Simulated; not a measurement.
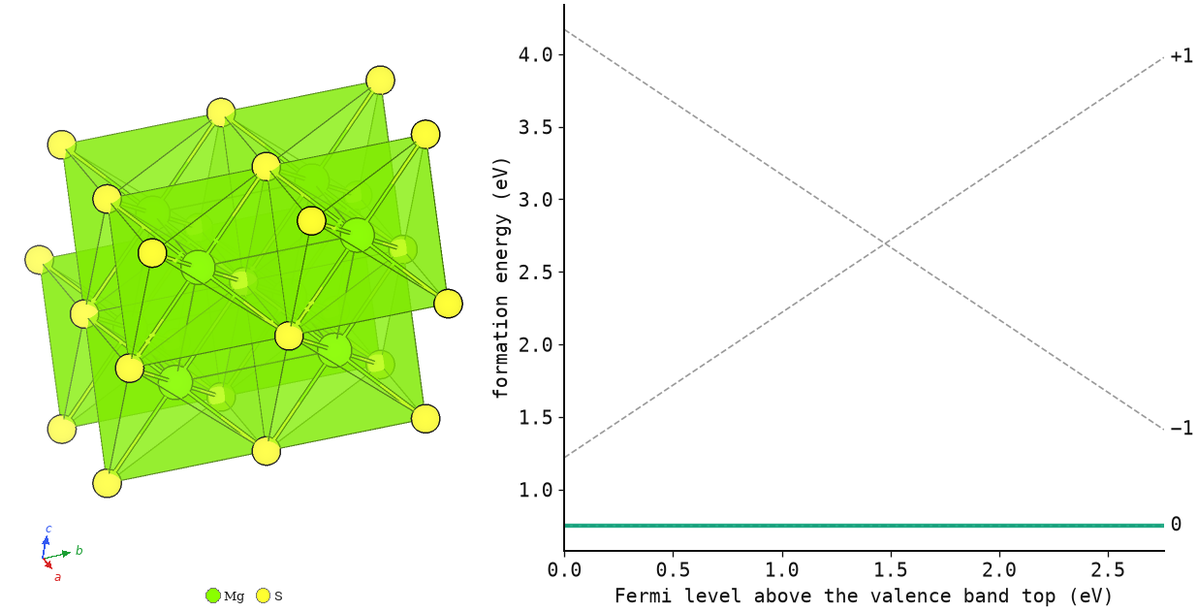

Plotted: formation energy of each charge state against the Fermi level for substitution (removed Mg, added Ba) in MgS. The thick line follows the lowest charge state; the axis spans the host's computed gap. The cell is drawn beside the plot.

Cell as given: a = 3.698 Å, b = 3.698 Å, c = 3.698 Å, α = 60.00°, β = 60.00°, γ = 60.00°; 2 atoms.

Computed with an electronic-structure code: charge states of a point defect in a periodic supercell, each relaxed, energies over the elements' standard states with the Fermi level at the host's valence band top, point-charge and potential alignment terms added, no band filling term, levels over that top; plane waves with PAW datasets; energies extrapolated to zero smearing. Level: PBE, allowed.

host atoms in supercell 32; wave cutoff 420 eV; k mesh 2×2×2; occupations Gaussian; smearing width 0.01 eV; k shift (0.5, 0.5, 0.5) (mesh steps); start displacement 0 Å; defect kind substitution; removed element Mg; added element Ba; defect place (0, 0, 0) (fraction of the host cell vector); host gap 2.758 eV; static dielectric xx yy zz (16.36, 16.36, 16.36).

At which Fermi levels does the stable charge change?

Answer. Of the charges run, 0 is the lowest at every Fermi level in the gap, so no transition level between them lies inside it.

Which charge is stable in p-type, intrinsic and n-type conditions?

Answer. Of the charges run, the lowest is 0 at the valence band top, 0 at mid-gap and 0 at the conduction band bottom, 2.76 eV higher.

Note: charged cell in a neutralising background; coarse k mesh; fractional moment from partly filled bands; narrow smearing for a metal; potential alignment in doubt; small supercell; symmetry that the supercell leaves at the site kept.

The computed values:

```
charge  formation energy with the Fermi level at the valence band top (eV)
    +1                                                                1.22
     0                                                                0.75
    -1                                                                4.17
```

Wall-clock times with 32 atoms in the input: PBE single point, 6.3 s on 4 threads of Arm Neoverse V1; PBE relaxation (3 runs), 19 to 25 s each on 4 threads of Intel Xeon Platinum 8488C (Sapphire Rapids). Launch command: `dft run input.yaml --threads 4 --pin off --max-ram 6144MiB --backend cpu --events-out ev --progress --plain --runs-dir out`. This isn't a like-for-like benchmark. The machines were shared, so the times are rough. The program was a development build.
